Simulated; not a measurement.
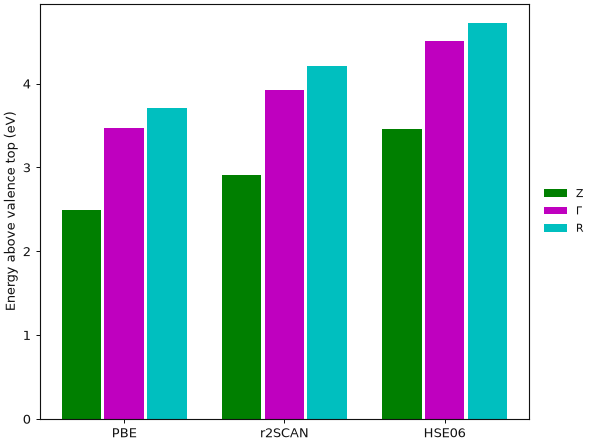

Lowest conduction level at each named k point, counted from the valence-band top at Z, by several methods on one cell of PbBrF, space group Pmmn (No. 59), 6 atoms in the cell, relaxed with r2SCAN+rVV10, then under +4.88 % uniaxial y strain; a = 4.17 Å, b = 4.37 Å, c = 7.56 Å, α = 90.00°, β = 90.00°, γ = 90.00°. All runs are without spin-orbit coupling and carry no moments. Points keep the names that they have in the unstrained cell. The names follow the standardised cell of this lattice; in reduced coordinates of the cell that was run, Z is (0, 0, 0.5) and R is (0, 0.5, 0.5).

Q: Does HSE06 shift these levels rigidly from PBE?

A: The shifts are +0.97 eV at Z, +1.04 eV at Γ and +1.01 eV at R, and at points that aren't plotted +1.02 eV (X), +1.06 eV (M) and +1.08 eV (A): over the named points that both runs hold, a spread of 0.11 eV on a mean of 1.03 eV, so one shift describes them well.

Q: How do the methods rank at Z?

A: From low to high: PBE 2.49, r2SCAN 2.91, HSE06 3.46 eV.

Q: Do the methods agree on which of these conduction levels is lowest?

A: Yes: all put it at Z.

| method | program | Z (eV) | Γ (eV) | R (eV) |
| --- | --- | --- | --- | --- |
| PBE | unnamed code | 2.49 | 3.47 | 3.71 |
| r2SCAN | unnamed code | 2.91 | 3.92 | 4.21 |
| HSE06 | unnamed code | 3.46 | 4.51 | 4.72 |

Settings. PBE: built-in PAW set, 6×6×4 k mesh, 420 eV cutoff, Fermi-Dirac smearing of 0.02 eV. r2SCAN: built-in PAW set, 6×6×4 k mesh, 500 eV cutoff, fixed occupations. HSE06: built-in PAW set, 4×4×2 k mesh, 420 eV cutoff, fixed occupations.

Spin-orbit coupling is left out, which matters for Pb and Br. r2SCAN and HSE06: the PAW data sets were made with another functional. HSE06: the k mesh is thin for exact exchange. The names follow the standardised cell of this lattice; in reduced coordinates of the cell that was run, X is (0, 0.5, 0), M is (0.5, 0.5, 0) and A is (0.5, 0.5, 0.5).

Wall time of the runs with 6 atoms in the input: PBE single point, 3.6 s; r2SCAN single point, 8.2 s; HSE06 single point, 45 s. They ran on 4 threads of Arm Neoverse V2. Launch command: `dft run input.yaml --threads 4 --pin off --max-ram 4608MiB --backend cpu --events-out ev --progress --plain --runs-dir out`. This isn't a like-for-like benchmark. The hosts were shared, so the times are rough. The program was a development build.
